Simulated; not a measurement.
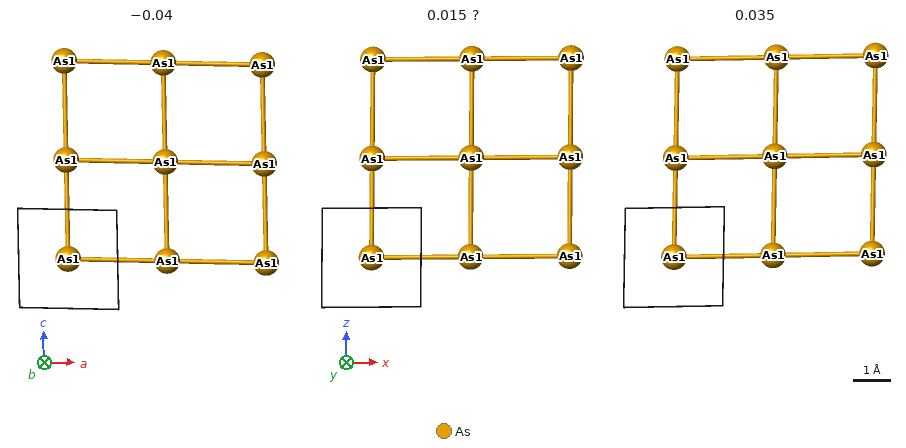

A scan of solid As (Pm-3m): the cell is strained in shear in the xz plane, with the atoms kept at their fractional coordinates. x, y and z are the Cartesian axes of the input. The picture is a ball-and-stick view of the cell of the calculation, repeated 3 × 3 × 3 with one cell outlined, seen along the b axis.

Level of theory: DFT PBEsol, scalar-relativistic, plane waves, PAW. Set-up: plane-wave cutoff 420 eV; k-point mesh 18 × 18 × 18; occupations gaussian; smearing width 0.15 eV; no spin polarisation. Energies (free energies at the smearing named) are counted from the cell as listed in its source, which wasn't relaxed.

| engineering shear strain | E − E(ref) (meV/atom) |
| --- | --- |
| −0.040 | 2.41 |
| −0.020 | 0.61 |
| 0.000 | 0.00 |
| 0.010 | 0.15 |
| 0.015 | ? |
| 0.025 | 0.95 |
| 0.030 | 1.36 |
| 0.035 | 1.85 |

### One row is withheld. What is its energy?

A straight line between the two neighbours gives 0.42 meV/atom. A cubic through the four nearest rows (0.000, 0.010, 0.025, 0.030) gives, with Lagrange weights, (−0.1000)(0.00) + (0.7500)(0.15) + (0.6000)(0.95) + (−0.2500)(1.36) = 0.34 meV/atom. The calculation gives 0.34 meV/atom, so the cubic is right to the digits shown and the straight line 0.08 meV/atom too high, as the curve bends upwards here.

The whole profile:

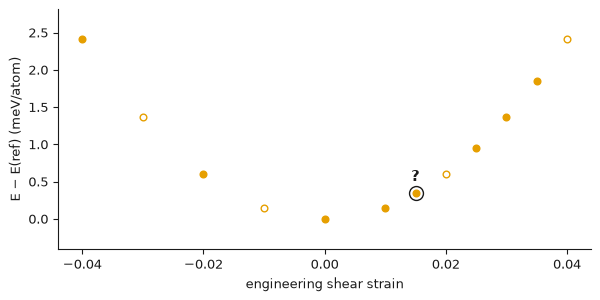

Cost: 8 of the runs behind this (PBEsol single point) took 3.9 to 15 s of wall time each (median 11 s), on one thread (processor not recorded). Launch command: `dft run input.yaml --threads 1 --pin off --max-ram 1228MiB --backend cpu --events-out ev --progress --plain --runs-dir out`. The program was a development build.
